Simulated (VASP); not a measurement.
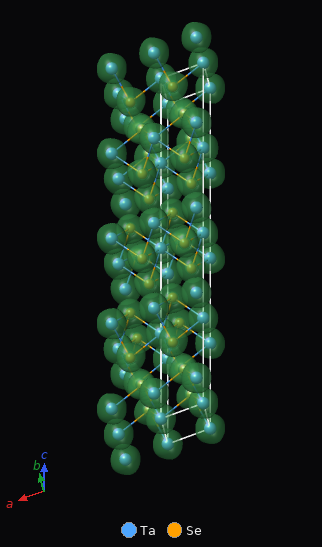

The picture shows: TaSe2. Isosurface of the valence pseudo-density at 0.6 e/Å³ (green), seen at an oblique angle. Sticks mark near contacts.

Space group P6₃/mmc; not relaxed (largest force 0.5 eV/Å); computed pressure about 5 GPa in this cell.

Computed with Kohn-Sham DFT of a periodic cell, RPBE, VASP PAW PBE potentials, gw, light (VASP 6.6.1).

The density is the valence pseudo-density of a PAW calculation; it isn't the true density close to the nuclei.

What does this surface tell about the bonding?

Answer. At this value the density breaks into separate islands; it holds about 55 % of the electrons treated as valence. It bridges none of the near contacts. It is pinched off along the shortest Ta–Se (2.58 Å) contacts. On the grid the lowest density along these lines, outside the cores, is 0.47 e/Å³ (Ta–Se, 2.58 Å).

Time and hardware: the RPBE single point behind this (12 atoms in its input) took 14 min of wall time on one MPI rank of Intel Xeon Platinum 8375C (Ice Lake). The host was shared, so the time is rough.
